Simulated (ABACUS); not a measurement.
## A series of single points on TaSe$_{2}$

System: TaSe$_{2}$ (P-3m1, 3 atoms in the cell).
Method: Kohn-Sham DFT of a periodic cell, PBE, PseudoDojo NC SR 0.4.1 PBE standard, no spin polarisation (ABACUS 3.10.1).

The 7 runs differ only in the geometry, by an even scaling of the cell at fixed fractional positions. The structure derives from a Materials Project entry.

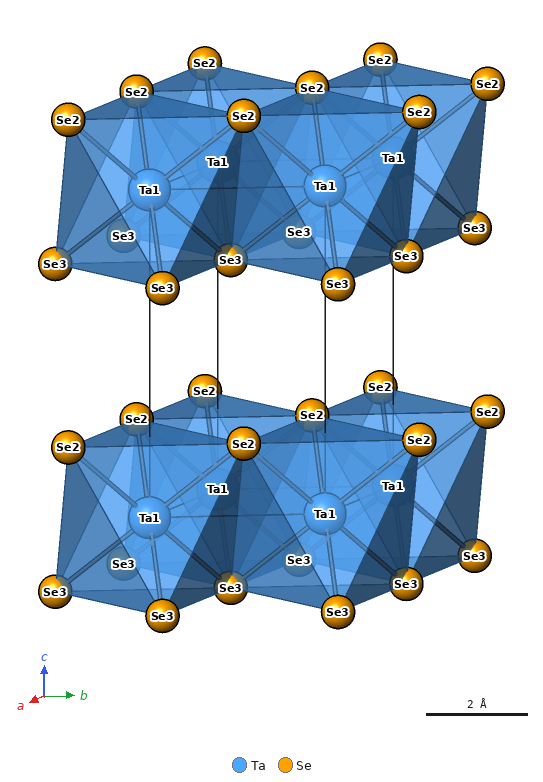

Figure 1. The structure of run 4 (polyhedral view of the cell of the calculation, seen slightly off an axis; polyhedra are completed across the faces of the cell; atoms are numbered from 1 in the order of the input).

**The input of run 4**
```
INPUT_PARAMETERS
suffix              TaSe2
calculation         scf
basis_type          pw
pseudo_dir          ./
symmetry            1
dft_functional      pbe
ecutwfc             87
pseudo_rcut         10
nspin               1
nbands              28
ks_solver           dav
smearing_method     fd
smearing_sigma      0.00367493
scf_thr             1e-08
scf_nmax            100
mixing_type         broyden
mixing_beta         0.7
cal_force           1
cal_stress          1
kpar                4
```

**File STRU of run 4**
```
ATOMIC_SPECIES
Ta 180.9479 Ta.upf
Se 78.9710 Se.upf

LATTICE_CONSTANT
1.8897261246

LATTICE_VECTORS
3.5098476785 0.0000000000 0.0000000000
-1.7549238393 3.0396172530 0.0000000000
0.0000000000 0.0000000000 6.5995988500

ATOMIC_POSITIONS
Direct

Ta
0.0
1
0.0000000000 0.0000000000 0.0000000000 1 1 1

Se
0.0
2
0.3333333333 0.6666666667 0.2466072700 1 1 1
0.6666666667 0.3333333333 0.7533927300 1 1 1
```

**File KPT of run 4**
```
K_POINTS
0
Gamma
9 9 4 0 0 0
```

Command:
```bash
OMP_NUM_THREADS=1 mpirun -np 4 abacus > log
```

Lattice vectors (Å) and fractional positions of run 4:
```
   3.509848    0.000000    0.000000
  -1.754924    3.039617    0.000000
   0.000000    0.000000    6.599599
Ta  0.000000  0.000000  0.000000
Se  0.333333  0.666667  0.246607
Se  0.666667  0.333333  0.753393
```

Run 6 differs from it as follows:
```diff
-3.5098476785 0.0000000000 0.0000000000
--1.7549238393 3.0396172530 0.0000000000
-0.0000000000 0.0000000000 6.5995988500
+3.5560351814 0.0000000000 0.0000000000
+-1.7780175908 3.0796168039 0.0000000000
+0.0000000000 0.0000000000 6.6864456363
```

**Results, with one run withheld**

| run | volume per atom (Å³) | free energy per atom, from the lowest run given (meV) | pressure (GPa) |
| --- | --- | --- | --- |
| 1 | 22.061 | 43.42 | 8.69 |
| 2 | 22.531 | 21.98 | 5.98 |
| 3 | 23.000 | 8.07 | 3.54 |
| 4 | 23.469 | 0.97 | 1.33 |
| 5 | 23.939 | 0.00 | −0.65 |
| 6 | 24.408 | ? | ? |
| 7 | 24.878 | 14.13 | −4.07 |

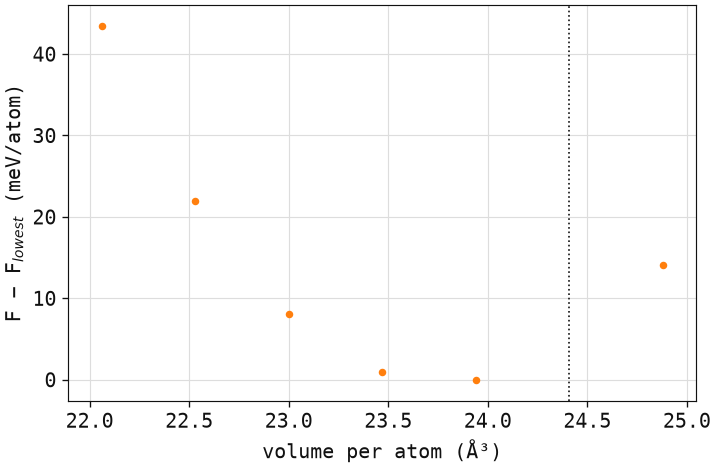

Figure 2. Free energy per atom of the runs given; the dotted line marks run 6.

Estimate the energy of run 6 from the others.

A cubic polynomial in V^(−2/3) (the Birch–Murnaghan form), fitted to the 6 runs given, misses them by at most 0.01 meV per atom. With x = V^(−2/3) − 0.12264 Å⁻², it reads F = 3.0149 + 3890.8 x + 1.1343e+06 x² + 6.9561e+05 x³ (meV per atom). At run 6 it gives 4.55 meV per atom, and the run itself gives 4.57. The slope of the fit gives a pressure −dF/dV of −2.44 GPa there, and the run prints −2.45 GPa. The fit has its minimum at 23.782 Å³ per atom, where V d²F/dV² gives 99 GPa. Cell shape and fractional positions are held, so this is the stiffness under even scaling; the relaxed bulk modulus wasn't computed and can be far lower in a crystal of layers, chains or molecules like this one.

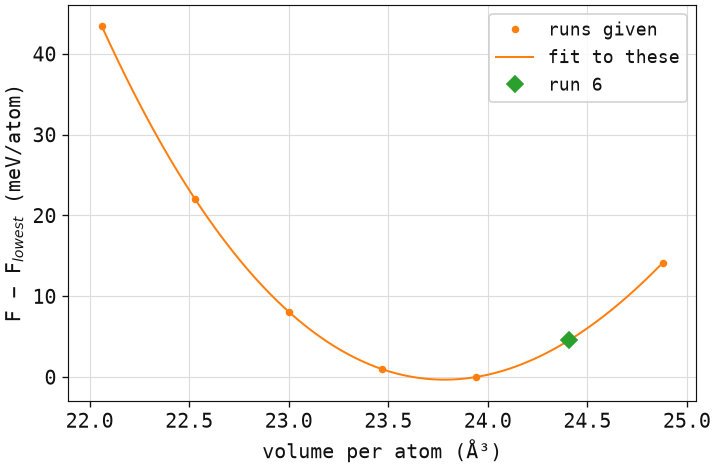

Figure 3. The fit and the withheld run.

**Some lines of the output (run 6)**
```
[...]
                             Volume (A^3) = 73.2247
 E_Fermi        0.7760633687         10.5588838228
 E_Fermi        0.7385638349         10.0486764913
 E_Fermi        0.7766960134         10.5674913967
 E_Fermi        0.7686043749         10.4573990063
 E_Fermi        0.7684922438         10.4558733841
 E_Fermi        0.7688325899         10.4605040305
 E_Fermi        0.7688345239         10.4605303446
 E_KS(sigma->0) -615.3244140168      -8371.9181491396
 E_Fermi        0.7688434073         10.4606512088
 final etot is -8371.9270011 eV
 EFERMI = 10.460651209 eV
 TOTAL-PRESSURE: -24.485854 KBAR
 !FINAL_ETOT_IS -8371.9270011166263430 eV
```

Notes: Spin–orbit coupling is left out, which matters for Ta.

Run times: 7 timed runs behind this (PBE equation of state; inputs of 3 atoms) took 50 to 64 s of wall time each (median 51 s), on 4 MPI ranks of Intel Xeon Platinum 8488C (Sapphire Rapids). The hosts were shared with other jobs, which can slow a run.
